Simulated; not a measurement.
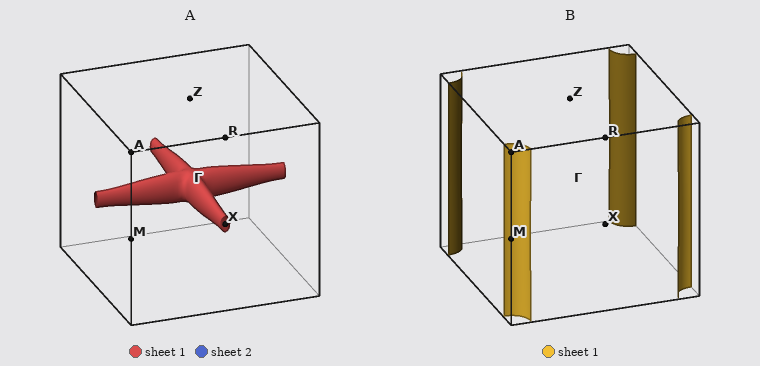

Constant-energy surfaces of TaO2F (space group P4/mmm, No. 123) near its two band edges (0.10 eV into the valence band, 0.10 eV into the conduction band), in unknown order.

Theory: DFT PBE, scalar-relativistic, plane waves, PAW; levels and slopes on a dense k mesh at the converged density. No spin polarisation. The levels come from a k mesh of 24×24×24 points. Cell and positions as given, without relaxation. The cell comes from a database of computed structures, not from a measurement.

Masses come from a second pass at points close to the extrema; at the energies drawn a band may no longer be parabolic.

Which panel shows the holes and which the electrons?

Answer. B shows the valence band (holes), A the conduction band (electrons).

Describe the extrema and the gap.

Answer. Valence band (extrema up to 0.10 eV from the edge): one maximum at A, flat along one line in k (constant-energy surfaces there are tubes), with masses 1.21 and 1.21 mₑ across. Band 16 forms the valence edge. The surfaces also take in M, where this band lies 0.01 eV below its edge, so they needn't be separate pockets.
Conduction band (extrema up to 0.10 eV from the edge): one minimum at Γ, two bands meeting there, with masses of 0.24 and over 10 mₑ along x, 0.24 and over 10 mₑ along y and 0.73 mₑ along z. Band 17 forms the conduction edge; band 18 meets it there. The surfaces also take in X, where this band lies 0.07 eV above its edge.
The gap is indirect, 1.58 eV at this level of theory, which underestimates gaps and can reorder valleys that lie close.

Where one band's surface lies inside another's, the outer one hides all or part of it.

Spin-orbit coupling, left out here, can change the gap, its kind, the place of the band edges and the masses, since the compound holds Ta.

Cost: 64 s on 1 thread of Arm Neoverse V2 (shared host), peak memory 0.94 GiB.
